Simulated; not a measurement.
Consider MnO2.

Input

```
crystal:
  lattice:
    - [2.8549554371, 0.0, 0.0]
    - [-1.4274777185, 2.4724639352, 0.0]
    - [0.0, 0.0, 10.2217427273]
  atoms:
    - { symbol: Mn, position: [0.0, 0.0, 0.5], spin: 4.0 }
    - { symbol: Mn, position: [0.0, 0.0, 0.0], spin: 4.0 }
    - { symbol: O, position: [0.6666666667, 0.3333333333, 0.40685645] }
    - { symbol: O, position: [0.6666666667, 0.3333333333, 0.09314355] }
    - { symbol: O, position: [0.3333333333, 0.6666666667, 0.59314355] }
    - { symbol: O, position: [0.3333333333, 0.6666666667, 0.90685645] }
hamiltonian:
  xc: pbe
  pseudopotentials: { kind: paw }
magnetization:
  spin_polarized: true
kpoints:
  mp_grid: { grid: [11, 11, 3] }
scf:
  occupations: { method: fermi_dirac, width: 0.05 }
output:
  forces: true
  stress: true
  eigenvalues: true
  write_density: true
  write_potential: true
  elf: true
  volumetric_format: npy
relax:
  f_tol: 0.01
  max_steps: 40
  cell: { stress_tol: 0.05 }
```

Run with:

```sh
dft run input.yaml --threads 2 --pin off --max-ram 5632MiB --backend cpu --events-out ev --progress --plain --runs-dir out
```

Below, planes, directions and counts refer to the conventional cell (a = 2.88 Å, b = 2.88 Å, c = 11.31 Å, α = 90.00°, β = 90.00°, γ = 120.00°).

The fields are those of the run's last geometry, not of the input's.

Space group P6₃/mmc; a cell that goes back to a database of computed crystals (as listed there, or changed since), not necessarily the ambient phase; spin-polarised.

Level of theory: Kohn-Sham DFT of a periodic cell, PBE, built-in PAW.

**What can the converged valence pseudo-density, electron localisation function and spin density tell about the bonding?**

Mn–O (1.92 Å): ρ is about 0.78 e/Å³ halfway; the ELF peaks at about 0.85 in the valence shell of O, 0.6 Å from its nucleus, and is about 0.25 at the midpoint; no localised pair shows between them.
The largest spin moments sit on Mn: +2.5 μB (×2) in one cell of 6 atoms: parallel main moments (a ferromagnetic arrangement) in this solution. The cell of the calculation (6 atoms) carries 6.0 μB of net spin moment.

**Metal or insulator at this level of theory?**

It is gapped, with a Kohn–Sham gap of 1.0 eV on the k-point mesh, an upper bound to the gap of this method.

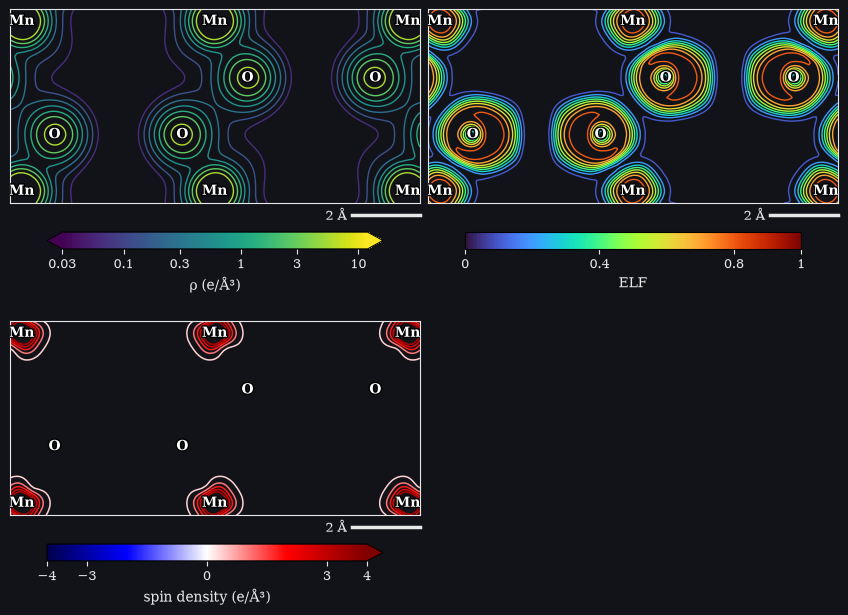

Computed valence pseudo-density, electron localisation function and spin density on the (110) plane of the conventional cell, in this order. 

In a PAW calculation such maps are meaningful between the atoms, not at the nuclei.

Cost: the PBE cell relaxation behind this (6 atoms in its input) took 78 s on 2 threads of Intel Xeon 6975P-C (Granite Rapids), with a peak memory of 0.49 GiB. The host was shared, so the time is rough. The program was a development build.
